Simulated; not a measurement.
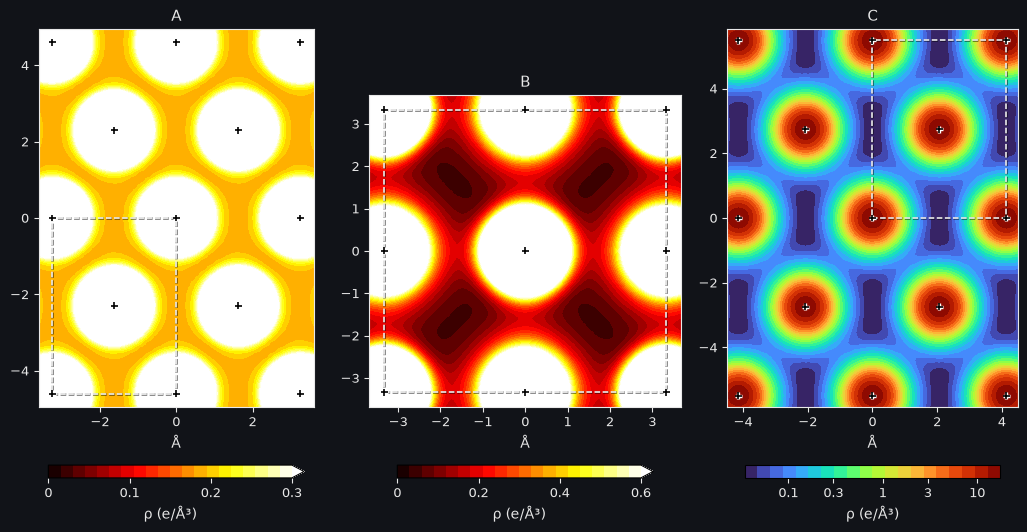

The valence charge density (pseudo) of 3 systems, each on a plane through atoms (crosses mark nuclei in the plane).

The calculation used DFT, r2SCAN, PAW with the program's default frozen-core files, scalar-relativistic.

System 1: Hg, the (101) plane of the conventional cell. Space group I4/mmm; a structure from a database of computed crystals, not necessarily the ambient phase.

System 2: Ti, the (11̄0) plane of the conventional cell. Space group Im-3m; a structure from a database of computed crystals, not necessarily the ambient phase; computed without spin polarisation.

```yaml
crystal:
  lattice:
    - [3.25164, 0.00000, 0.00000]
    - [0.00000, 3.25164, 0.00000]
    - [0.00000, 0.00000, 3.25164]
  atoms:
    - { symbol: Ti, position: [0.00000, 0.00000, 0.00000] }
    - { symbol: Ti, position: [0.50000, 0.50000, 0.50000] }
```

System 3: LaBi, the (100) plane of the conventional cell. Space group Fm-3m; a structure from a database of computed crystals, not necessarily the ambient phase.

```
La Bi
1.0
     6.66320    0.00000    0.00000
     0.00000    6.66320    0.00000
     0.00000    0.00000    6.66320
La Bi
4 4
Direct
  0.50000 0.00000 0.00000
  0.00000 0.50000 0.00000
  0.00000 0.00000 0.50000
  0.50000 0.50000 0.50000
  0.00000 0.00000 0.00000
  0.50000 0.50000 0.00000
  0.50000 0.00000 0.50000
  0.00000 0.50000 0.50000
```

> Match each panel to its system.

Panel A is system 2, Ti: the plane holds Ti. Ti–Ti (2.82 Å): ρ at the midpoint is about 0.19 e/Å³. Panel B is system 3, LaBi: the plane holds La and Bi. La–Bi (3.33 Å): the density is about 0.19 e/Å³ at the midpoint. Panel C is system 1, Hg: the plane holds Hg. Hg–Hg (3.44 Å): ρ at the midpoint is about 0.1 e/Å³.

Run times: 3 timed runs behind this needed 10 to 33 s of wall time each, on one thread of Arm Neoverse V1 or Arm Neoverse V2. Launch command: `dft run input.yaml --threads 1 --pin off --max-ram 2048MiB --backend cpu --events-out ev --progress --plain --runs-dir out`. The hosts were shared, so the times are rough. The program was a development build.
